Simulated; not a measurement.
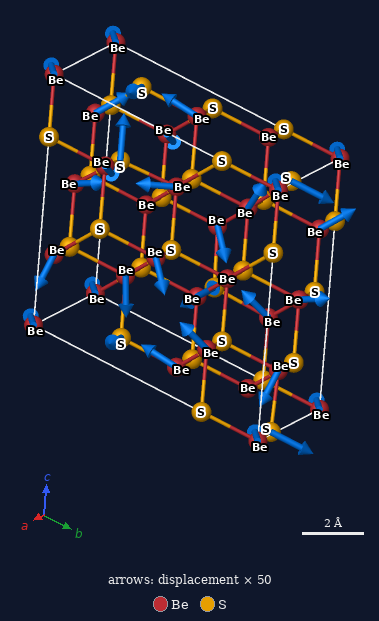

This is a relaxation of a defect cell of composition Be15S16 (cell charge −1). The starting structure is drawn; blue arrows show the displacements, 50 times their true length.

The picture is a ball-and-stick view of the cell of the calculation, seen slightly off an axis.

Case: Be vacancy (site a), charge -1, atoms relaxed at the host's cell.

The calculation used DFT PBE, scalar-relativistic, plane waves, PAW. Set-up: plane-wave cutoff 420 eV; k-point mesh 2 × 2 × 2; occupations gaussian; smearing width 0.01 eV; mesh shifted by (0.5, 0.5, 0.5); collinear spin; atoms relaxed in a fixed cell; force threshold 0.025 eV/Å; at most 45 steps.

**What did the optimiser do to the structure, and how much energy did it gain?**

After 2 accepted moves (3 points after the start) the energy has fallen by 51.1 meV per cell of the calculation. The largest force component goes from 0.23 to 0.0099 eV/Å. 1 step only repeated the SCF at the same geometry. The largest moves, 0.032 Å, are those of S atoms. By element the largest moves are S 0.032 Å, Be 0.028 Å. The cell doesn't change. Near-neighbour distances that change, for instance: Be–S 2.079 → 2.062 Å, Be–S 2.109 → 2.123 Å. The run took roughly 3 core-minutes on a shared host.

Limits of the set-up: the k-point mesh may be coarse for a cell with partly filled bands; the periodic images lie only 8.4 Å apart, so the values are limited by the cell's size; the cell is charged, on a uniform background, and energies carry no finite-size correction.
